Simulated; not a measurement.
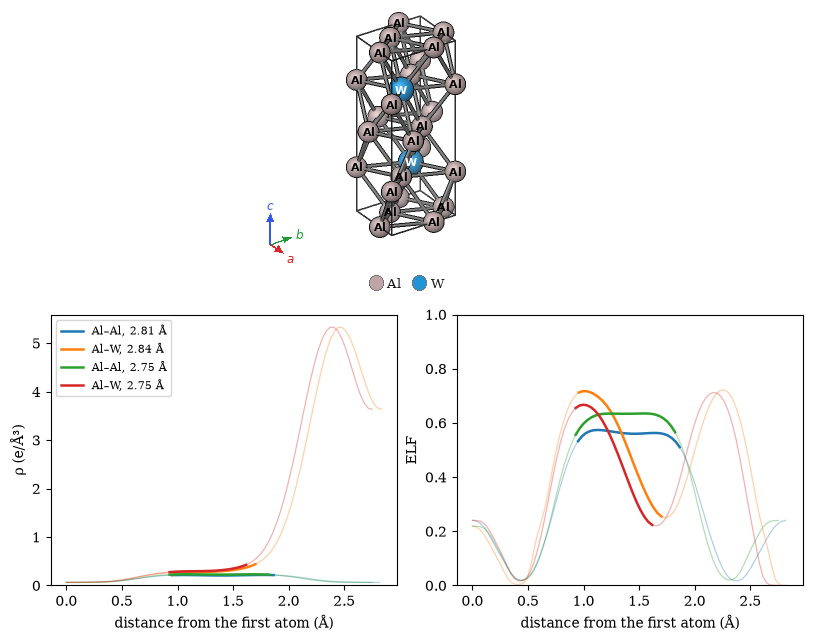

*Al5W. Valence electron density and electron localisation function along straight lines between neighbouring atoms. Thin, pale parts lie inside the atomic spheres. The structure is drawn too.*

Space group P6₃22; a cell that goes back to a database of computed crystals (as listed there, or changed since), not necessarily the ambient phase; started from the database_182 prototype, which need not be the ambient phase.

Theory: DFT PBE, scalar-relativistic, plane waves, PAW.

The density is the valence pseudo-density of a PAW calculation; it isn't the true density close to the nuclei.

> Compare the contacts.

Al–Al (2.81 Å): ρ at the midpoint is about 0.21 e/Å³; the ELF is about 0.55 at the midpoint.
Al–W (2.84 Å): ρ at the midpoint is about 0.3 e/Å³; the ELF is about 0.50 at the midpoint.
Al–Al (2.75 Å): ρ at the midpoint is about 0.23 e/Å³; the ELF peaks at about 0.65 between the atoms.
Al–W (2.75 Å): ρ is about 0.31 e/Å³ halfway; the ELF is about 0.40 at the midpoint.

Run time: the PBE cell relaxation behind this (12 atoms in its input) took 4.2 min of wall time on one thread of Intel Xeon Platinum 8259CL (Skylake/Cascade Lake), with a peak memory of 0.69 GiB. The host was shared, so the time is rough. The program was a development build.
